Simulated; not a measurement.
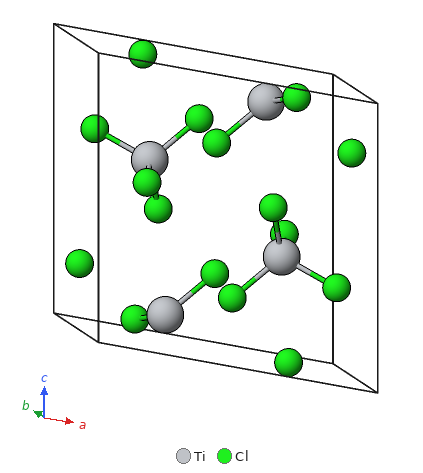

The crystal in a ball-and-stick representation, seen slightly off an axis. Thin lines show the conventional unit cell, with boundary atoms drawn in all their periodic places.

The cell measures a = 9.88 Å, b = 6.61 Å, c = 9.87 Å, α = 90.00°, β = 102.07°, γ = 90.00°.

The composition is TiCl4.

Identify the space group.

Answer. P2_1/c (No. 14), with Ti on 4e, Cl on 4e, Cl on 4e, Cl on 4e and Cl on 4e.

What surrounds each Cl atom?

Answer. One Ti at about 2.2 Å.

What is Ti bonded to?

Answer. Four Cl in a tetrahedral arrangement at about 2.2 Å.

In how many dimensions do the bonds extend?

Answer. The bonds build separate TiCl4 groups.

The starting point was a structure listed in the Materials Project. Earlier steps of the study may have refined or changed the cell and positions. A calculation with the program used it as input.

Time and hardware: the PBE single point behind this (20 atoms in its input) took 52 s (wall time) on 4 threads of Arm Neoverse V2, with a peak memory of 2.3 GiB. The host was shared, so the time is rough. The program was a development build.
